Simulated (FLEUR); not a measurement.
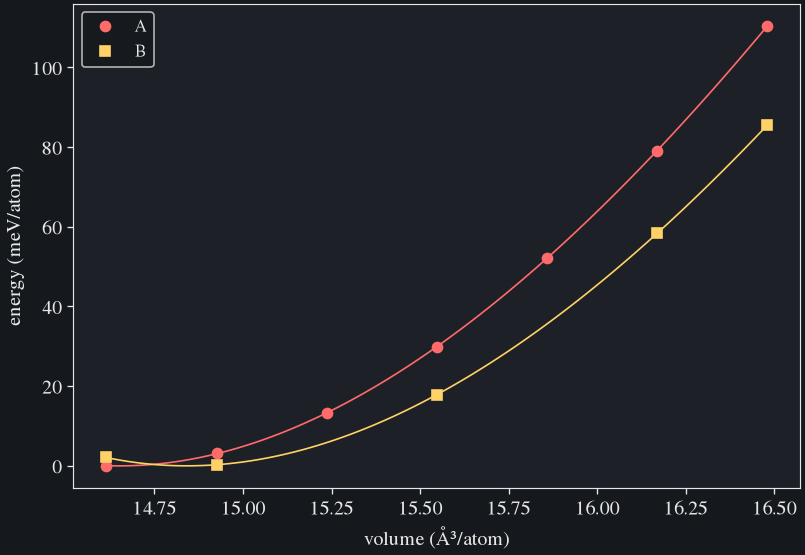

The picture above shows the energy against volume, with one curve for each functional, for Pd (space group Im-3m). The labels are replaced by letters. In alphabetical order the cases are: PBEsol; SCAN.

Method: all-electron LAPW DFT, no spin polarisation; energies at scaled volumes of the given cell, shape and fractions fixed, counted from the fit's minimum, third-order Birch-Murnaghan fit (FLEUR MaX-R8.1 (later development tree)). All runs: no spin polarisation.

```json
{"setting": "k mesh", "value": "12×12×12"}
{"setting": "occupations", "value": "Fermi–Dirac"}
{"setting": "smearing width", "value": "0.05 eV"}
{"setting": "potentials", "value": "all electron"}
```

Question: Which letter stands for which functional?

Answer: A: PBEsol; B: SCAN.

Caveats: the fit and the printed pressures may not fully agree, or the minimum may lie near the end of the range (PBEsol).
